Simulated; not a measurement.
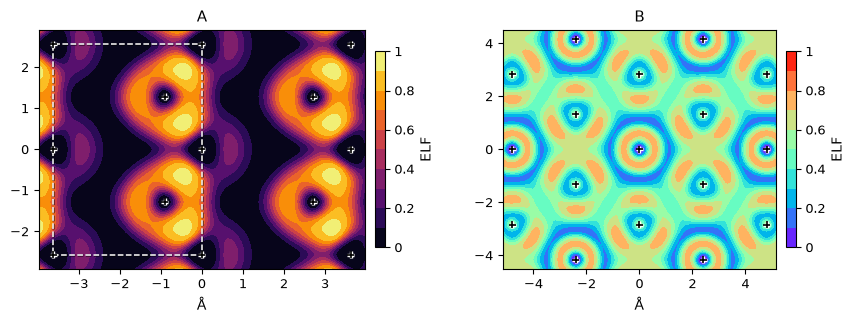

The ELF of 2 systems, each on a plane through atoms (crosses mark nuclei in the plane).

Level of theory: DFT PBE, scalar-relativistic, plane waves, PAW.

System 1: TaSi2, the (001) plane of the conventional cell. Space group C222; not relaxed (largest force 0.7 eV/Å); computed pressure about −3 GPa in this cell.

```
CELL_PARAMETERS angstrom
2.40285 4.16186 0.00000
-7.20856 4.16186 0.00000
0.00000 0.00000 15.19469
ATOMIC_POSITIONS crystal
Ta 0.75000 0.25000 0.13818
Ta 0.25000 0.75000 0.13818
Ta 0.75000 0.25000 0.57236
Ta 0.25000 0.75000 0.57236
Ta 0.50000 0.00000 0.28291
Ta 0.00000 0.50000 0.28291
Ta 0.50000 0.00000 0.71709
Ta 0.00000 0.50000 0.71709
Ta 0.25000 0.25000 0.86182
Ta 0.75000 0.75000 0.86182
Ta 0.25000 0.25000 0.42764
Ta 0.75000 0.75000 0.42764
Si 0.23838 0.07946 0.13818
Si 0.73838 0.57946 0.13818
Si 0.23838 0.07946 0.57236
Si 0.73838 0.57946 0.57236
Si 0.00000 0.15892 0.28291
Si 0.50000 0.65892 0.28291
Si 0.00000 0.15892 0.71709
Si 0.50000 0.65892 0.71709
Si 0.76162 0.07946 0.86182
Si 0.26162 0.57946 0.86182
Si 0.76162 0.07946 0.42764
Si 0.26162 0.57946 0.42764
Si 0.26162 0.42054 0.13818
Si 0.76162 0.92054 0.13818
Si 0.26162 0.42054 0.57236
Si 0.76162 0.92054 0.57236
Si 0.50000 0.34108 0.28291
Si 0.00000 0.84108 0.28291
Si 0.50000 0.34108 0.71709
Si 0.00000 0.84108 0.71709
Si 0.73838 0.42054 0.86182
Si 0.23838 0.92054 0.86182
Si 0.73838 0.42054 0.42764
Si 0.23838 0.92054 0.42764
```

System 2: BN, the (101) plane of the conventional cell. Space group F-43m; a cell that goes back to a database of computed crystals (as listed there, or changed since), not necessarily the ambient phase.

```
B N
1.0
     3.62470    0.00000    0.00000
     0.00000    0.00000   -3.62470
     0.00000    3.62470    0.00000
B N
4 4
Direct
  0.50000 0.50000 0.00000
  0.00000 0.50000 0.50000
  0.00000 0.00000 0.00000
  0.50000 0.00000 0.50000
  0.75000 0.75000 0.25000
  0.25000 0.75000 0.75000
  0.25000 0.25000 0.25000
  0.75000 0.25000 0.75000
```

Which map belongs to which system?

Panel A is system 2, BN: the plane holds B and N. B–N (1.57 Å): the ELF peaks at about 0.95 between the atoms (a shared but strongly polarised pair). Panel B is system 1, TaSi2: the plane holds Ta and Si. Si–Si (2.65 Å): the ELF peaks at about 0.65 between the atoms.

Wall-clock times: PBE cell relaxation (2 atoms), 5 s on one thread of Arm Neoverse V1; PBE single point (18 atoms), 88 s on 2 threads of AMD EPYC 7R32 (Zen 2). Launch command of the longer: `dft run input.yaml --threads 2 --pin off --max-ram 5120MiB --backend cpu --events-out ev --progress --plain --runs-dir out`. Each time covers all that its run computed. The hosts were shared, and the program was a development build.
